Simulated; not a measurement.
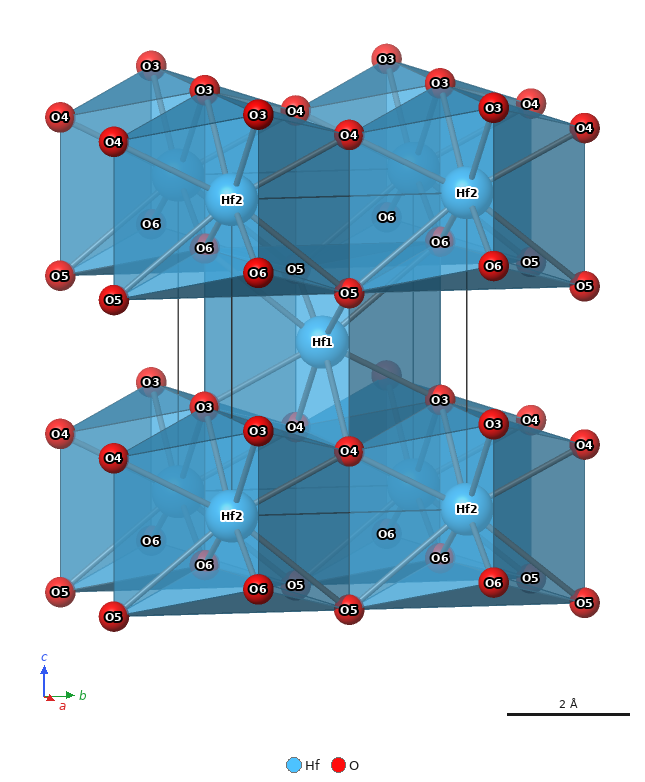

Figure 1. The structure (polyhedral view of the cell of the calculation, set on other vectors, seen slightly off an axis; polyhedra are completed across the faces of the cell; atoms are numbered from 1 in the order of the input).

# What a change does: single-point calculation on HfO₂

System: HfO₂ (Pmmn, 6 atoms in the cell).
Method of run A: DFT PBE, scalar-relativistic, plane waves, PAW, no spin polarisation.

The structure derives from a Materials Project entry. Text and figures count atoms from 1; the logs count them from 0 in places.

**Input, run A**
```yaml
crystal:
  lattice:
    - [4.0097890722, 0.0, 0.0]
    - [0.0, 3.604304784, 0.0]
    - [0.0, 0.0, 5.2639672632]
  atoms:
    - { symbol: Hf, position: [0.5, 0.5, 0.5] }
    - { symbol: Hf, position: [0.0, 0.0, 0.0] }
    - { symbol: O, position: [0.0, 0.5, 0.6932520948] }
    - { symbol: O, position: [0.5, 0.0, 0.8067479052] }
    - { symbol: O, position: [0.5, 0.0, 0.3067479052] }
    - { symbol: O, position: [0.0, 0.5, 0.1932520948] }
basis:
  ecutwfc: 420
kpoints:
  mp_grid: { grid: [6, 6, 4] }
hamiltonian:
  xc: pbe
scf:
  occupations: { method: gaussian, width: 0.05 }
output:
  forces: true
  stress: true
  eigenvalues: true
```

Launched with:
```bash
dft run input.yaml --threads 1 --pin off --max-ram 2560MiB --backend cpu --events-out ev --progress --plain --runs-dir out
```

Hardware: 1 thread of Arm Neoverse V2, 24 GiB of memory available, shared host.

**Output, shortened to warnings, some set-up lines, iterations and results (run A)**
```
Basis set: ecut = 420 eV, 1465 PW (Γ), exchange–correlation on 54×50×72 points (8 copies of the dense FFT grid, shifted against one another)
Symmetry: 8 space group operations
k-points: 48 of 144
Initial density: superposition of atomic densities (neutral atoms: chi_scale 0, normalization atom), corrected by the library's trained network
[...]
SCF iter   1: F=—  HF=-33722.161681 eV  |F-HF|=—  |Δ(HF+E_count)|=         —  Δρ=2.76e-3  dr2=1.73e-3  ethr=1.77e-3  ⟨swp⟩=5.5  Hψ=6990  notcnv=0
SCF iter   2: F=—  HF=-33722.163236 eV  |F-HF|=—  |Δ(HF+E_count)|=   1.55e-3  Δρ=1.47e-3  dr2=5.07e-4  ethr=2.28e-6  ⟨swp⟩=2.3  Hψ=4332  notcnv=0
SCF iter   3: F=—  HF=-33722.163623 eV  |F-HF|=—  |Δ(HF+E_count)|=   3.87e-4  Δρ=5.49e-4  dr2=1.74e-4  ethr=6.67e-7  ⟨swp⟩=2.0  Hψ=3506  notcnv=0
SCF iter   4: F=—  HF=-33722.163600 eV  |F-HF|=—  |Δ(HF+E_count)|=   2.30e-5  Δρ=1.29e-4  dr2=7.75e-6  ethr=2.29e-7  ⟨swp⟩=2.0  Hψ=3502  notcnv=0
SCF iter   5: F=—  HF=-33722.163472 eV  |F-HF|=—  |Δ(HF+E_count)|=   1.29e-4  Δρ=5.53e-5  dr2=1.63e-6  ethr=1.02e-8  ⟨swp⟩=2.4  Hψ=3681  notcnv=0
SCF iter   6: F=—  HF=-33722.163473 eV  |F-HF|=—  |Δ(HF+E_count)|=   1.59e-6  Δρ=2.14e-5  dr2=3.43e-7  ethr=2.14e-9  ⟨swp⟩=2.0  Hψ=3797  notcnv=0
SCF iter   7: F=-33722.163473 eV  HF=-33722.163473 eV  |F-HF|=6.25e-8  |Δ(HF+E_count)|=   5.05e-8  Δρ=8.39e-6  dr2=4.70e-8  ethr=1.32e-10  ⟨swp⟩=7.8  Hψ=9207  notcnv=0
SCF 1 converged in 7 iterations: F = -33722.163473 eV  dr2 = 4.70e-8
SCF converged after 7 iterations
Free energy (F): -33722.163473 eV
Harris-Foulkes:  -33722.163473 eV  (|F-HF|=6.25e-8)
Internal energy: -33722.163473 eV  (E = F + TS)
E sigma→0 (E₀):  -33722.163473 eV
Fermi energy:    14.668955 eV
--- Per-component energies (eV) ---
  E_band       = -133.867683
  E_kinetic    = 1524.556559
  E_local      = -12468.619274  (includes V_loc(G=0)·N_el)
  E_nonlocal   = -2296.808228
  E_hartree    = 5646.331412
  E_xc         = -890.075320
  E_vxc        = -902.232134  (∫ρ·V_xc dr)
  E_paw        = -14481.659762  (= ΣΔE_a)
  E_vpaw       = 2716.574089  (= ΣTr[D̂ρ^β])
  E_aug_tail   = 0.009763  (compensation charges beyond the density's cutoff)
  E_ewald      = -10755.898623
  E_smearing   = -0.000000  (= −TS)
  E_closure    = 0.000000  (closes the sum)
  Σ components = -33722.163473   (vs F -33722.163473, Δ=0.00e0)
--- Forces (eV/Å), atoms counted from 1 ---
  atom   1  Hf     0.00000000     0.00000000     1.52857833
  atom   2  Hf     0.00000000     0.00000000    -1.52857833
  atom   3  O      0.00000000     0.00000000    -0.45634361
  atom   4  O      0.00000000     0.00000000     0.45634361
  atom   5  O      0.00000000     0.00000000    -0.12464409
  atom   6  O      0.00000000     0.00000000     0.12464409
  max |Σ_I F_I| component: 1.53e-16 eV/Å
--- Stress (GPa, compression-positive) ---
      -31.350071       0.000000       0.000000
        0.000000     -17.818259       0.000000
        0.000000       0.000000      -7.252407
  P = ⅓ Tr σ = -18.8069 GPa (-188.069 kbar)
```

For run B the input was changed thus:
```diff
-    - [4.0097890722, 0.0, 0.0]
+    - [4.0771895717, 0.0, 0.0]
```

What does this change do to the results?

With the same functional and potentials, run B lies 43.5 meV per atom higher. The gap on the mesh goes from 3.89 to 3.77 eV. The pressure goes from −18.81 to −20.60 GPa. The largest force goes from 1.529 to 1.674 eV/Å. The volume per atom goes from 12.68 to 12.89 Å³. The number of SCF iterations is the same. The plane waves at Γ go from 1465 to 1501.

**Output, shortened to warnings, some set-up lines, iterations and results (run B)**
```
Basis set: ecut = 420 eV, 1501 PW (Γ), exchange–correlation on 60×50×72 points (8 copies of the dense FFT grid, shifted against one another)
Symmetry: 8 space group operations
k-points: 48 of 144
Initial density: superposition of atomic densities (neutral atoms: chi_scale 0, normalization atom), corrected by the library's trained network
[...]
SCF iter   1: F=—  HF=-33721.900372 eV  |F-HF|=—  |Δ(HF+E_count)|=         —  Δρ=2.80e-3  dr2=1.81e-3  ethr=1.77e-3  ⟨swp⟩=5.5  Hψ=7015  notcnv=0
SCF iter   2: F=—  HF=-33721.902165 eV  |F-HF|=—  |Δ(HF+E_count)|=   1.79e-3  Δρ=1.49e-3  dr2=5.45e-4  ethr=2.38e-6  ⟨swp⟩=2.3  Hψ=4364  notcnv=0
SCF iter   3: F=—  HF=-33721.902546 eV  |F-HF|=—  |Δ(HF+E_count)|=   3.82e-4  Δρ=5.84e-4  dr2=2.00e-4  ethr=7.17e-7  ⟨swp⟩=2.0  Hψ=3516  notcnv=0
SCF iter   4: F=—  HF=-33721.902511 eV  |F-HF|=—  |Δ(HF+E_count)|=   3.59e-5  Δρ=1.34e-4  dr2=8.29e-6  ethr=2.63e-7  ⟨swp⟩=2.0  Hψ=3494  notcnv=0
SCF iter   5: F=—  HF=-33721.902331 eV  |F-HF|=—  |Δ(HF+E_count)|=   1.80e-4  Δρ=5.68e-5  dr2=1.67e-6  ethr=1.09e-8  ⟨swp⟩=2.4  Hψ=3644  notcnv=0
SCF iter   6: F=—  HF=-33721.902332 eV  |F-HF|=—  |Δ(HF+E_count)|=   1.59e-6  Δρ=2.12e-5  dr2=3.04e-7  ethr=2.20e-9  ⟨swp⟩=2.0  Hψ=3813  notcnv=0
SCF iter   7: F=-33721.902332 eV  HF=-33721.902332 eV  |F-HF|=4.39e-8  |Δ(HF+E_count)|=   1.79e-9  Δρ=7.91e-6  dr2=3.51e-8  ethr=1.32e-10  ⟨swp⟩=7.8  Hψ=9326  notcnv=0
SCF 1 converged in 7 iterations: F = -33721.902332 eV  dr2 = 3.51e-8
SCF converged after 7 iterations
Free energy (F): -33721.902332 eV
Harris-Foulkes:  -33721.902332 eV  (|F-HF|=4.39e-8)
Internal energy: -33721.902332 eV  (E = F + TS)
E sigma→0 (E₀):  -33721.902332 eV
Fermi energy:    14.376372 eV
--- Per-component energies (eV) ---
  E_band       = -158.123750
  E_kinetic    = 1522.387418
  E_local      = -12571.493629  (includes V_loc(G=0)·N_el)
  E_nonlocal   = -2297.085077
  E_hartree    = 5685.965119
  E_xc         = -889.409686
  E_vxc        = -901.332548  (∫ρ·V_xc dr)
  E_paw        = -14481.151967  (= ΣΔE_a)
  E_vpaw       = 2717.467027  (= ΣTr[D̂ρ^β])
  E_aug_tail   = 0.009657  (compensation charges beyond the density's cutoff)
  E_ewald      = -10691.124167
  E_smearing   = -0.000000  (= −TS)
  E_closure    = 0.000000  (closes the sum)
  Σ components = -33721.902332   (vs F -33721.902332, Δ=0.00e0)
--- Forces (eV/Å), atoms counted from 1 ---
  atom   1  Hf    -0.00000000     0.00000000     1.67390334
  atom   2  Hf     0.00000000    -0.00000000    -1.67390334
  atom   3  O     -0.00000000     0.00000000    -0.42896644
  atom   4  O      0.00000000    -0.00000000     0.42896644
  atom   5  O     -0.00000000     0.00000000    -0.10909268
  atom   6  O      0.00000000    -0.00000000     0.10909268
  max |Σ_I F_I| component: 0.00e0 eV/Å
--- Stress (GPa, compression-positive) ---
      -33.982966       0.000000       0.000000
        0.000000     -20.112708       0.000000
        0.000000       0.000000      -7.701718
  P = ⅓ Tr σ = -20.5991 GPa (-205.991 kbar)
```

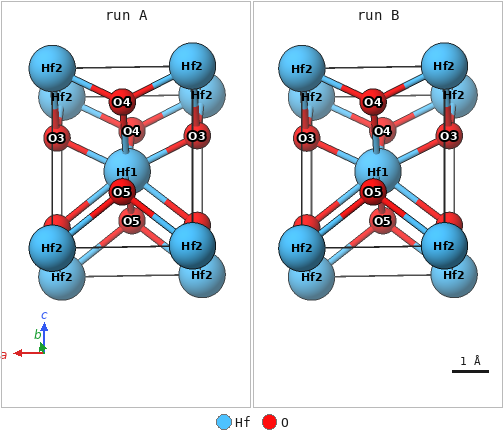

Figure 2. The two input geometries at one scale (ball-and-stick view of the cell of the calculation, seen at an oblique angle). The atoms keep their places relative to the cell (all moves are under 0.005 Å). The volume changes by +1.7 %, with a 4.010 → 4.077 Å (+1.7 %), b stays at 3.604 Å, c stays at 5.264 Å. Among the contacts that change: Hf–O 2.248 → 2.278 Å, Hf–O 2.574 → 2.601 Å.

**The two runs side by side**

```csv
quantity,run A,run B
outcome,converged,converged
free energy per atom (eV),−5620.3606,−5620.3171
gap on the mesh (eV),3.89,3.77
pressure (GPa),−18.81,−20.60
volume per atom (Å³),12.68,12.89
largest force (eV/Å),1.529,1.674
SCF iterations,7,7
irreducible k-points,48,48
plane waves at Γ,1465,1501
wall time (shared host),7.4 s,7.6 s
```

For both runs: Spin–orbit coupling is left out, which matters for Hf.
